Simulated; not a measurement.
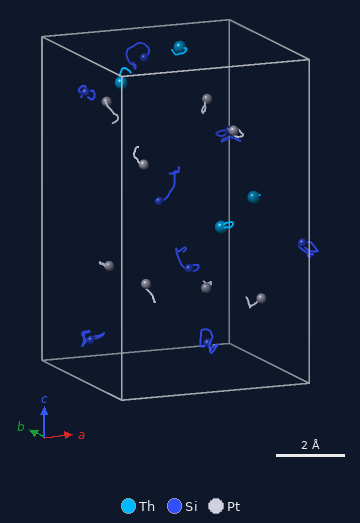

Molecular dynamics of a 20-atom cell of ThSi$_{2}$Pt$_{2}$, 210 fs long. It starts from the last geometry of an earlier run, with fresh velocities. Lines trace each atom's path, in the colour of its element; spheres stand at the starting positions. Seen from a free direction in the reduced simulation cell.

These are results of DFT PBE, scalar-relativistic, plane waves, PAW, not measurements. Set-up: plane-wave cutoff 420 eV; k-point mesh 2 × 2 × 2; Fermi-Dirac smearing 0.3 eV; low-accuracy preset; Langevin thermostat (NVT); set temperature 2800 K, then to 300 K over 105 steps, then to 300 K over 35 steps; time step 1.5 fs; friction 0.02 per fs.

Question: How do the atoms move?

Answer: In the second half of the run the atoms are, in the root-mean-square, this far from where they began (common drift taken out): Si 0.55 Å, Pt 0.44 Å, Th 0.34 Å. Against the typical shortest distance between atoms in the first frame, about 2.3 Å these are large excursions, but over 210 fs one can't yet tell strong vibration from the start of diffusion.

Limits of the set-up: the k-point mesh may be coarse for a cell with partly filled bands; the program's low-accuracy preset was used.

The PBE dynamics run behind this (20 atoms in its input) took 26 min on 2 threads of Arm Neoverse V2, with a peak memory of 1.3 GiB. Launch command: `dft run input.yaml --threads 2 --pin off --max-ram 5120MiB --backend cpu --events-out ev --progress --plain --runs-dir out`. The host was shared with other jobs. The program was a development build.
